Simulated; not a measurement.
Cell and atoms:

```
Sn O
1.0
     2.97545    0.00000    0.00000
    -1.48773    2.57682    0.00000
     0.00000    0.00000   13.24964
Sn O
3 6
Direct
  0.66667 0.33333 0.33333
  0.33333 0.66667 0.66667
  0.00000 0.00000 0.00000
  0.33333 0.66667 0.40384
  0.00000 0.00000 0.26283
  0.00000 0.00000 0.73717
  0.66667 0.33333 0.59616
  0.66667 0.33333 0.07050
  0.33333 0.66667 0.92950
```

Question: What would you see if this were drawn?

Answer: Composition: SnO2. Space group: R-3m (No. 166). Lattice: rhombohedral (trigonal R). The arrangement is known as cadmium chloride (CdCl₂) type. The cell holds 9 atoms (3 Sn, 6 O), Z = 3. The neighbours of Sn are six O in a distorted octahedral arrangement at 1.96 Å. O is linked to three Sn in a trigonal pyramidal arrangement at 1.96 Å. Some metal-metal contacts may not be counted. The contacts within bonding distance build SnO2 layers parallel to (001).

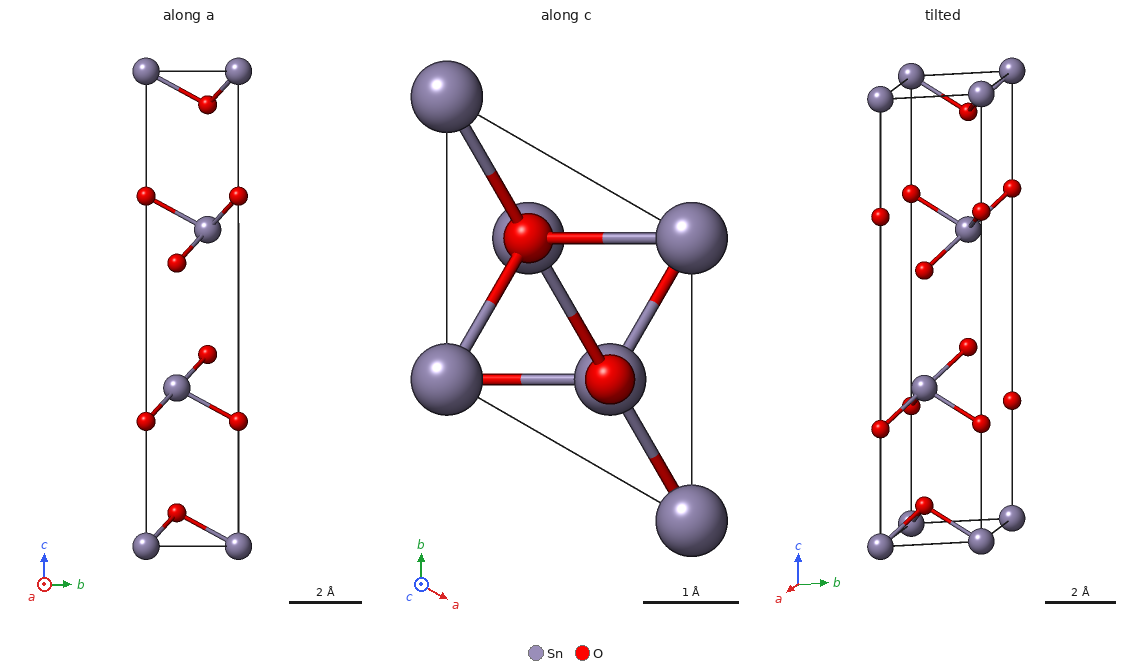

The image is a ball-and-stick drawing of a crystal, viewed along the a axis, along the c axis and slightly off an axis. The lines enclose the conventional unit cell; boundary atoms appear with their images. Colours: tin purple, oxygen red.

Its origin is a structure listed in the Materials Project. The cell was then strained or its atoms displaced on purpose. The program was used for an electronic-structure calculation on it.

At this level of theory the cell isn't at rest (compressed, at 59 GPa and forces up to 3.8 eV/Å), so its distances can differ from those at equilibrium, the more so the softer the solid.

Cost: the PBE+D3(BJ) single point behind this (3 atoms in its input) needed 7.3 s on one thread (processor not recorded). The command was `dft run input.yaml --threads 1 --pin off --max-ram 1228MiB --backend cpu --events-out ev --progress --plain --runs-dir out`. The program was a development build.
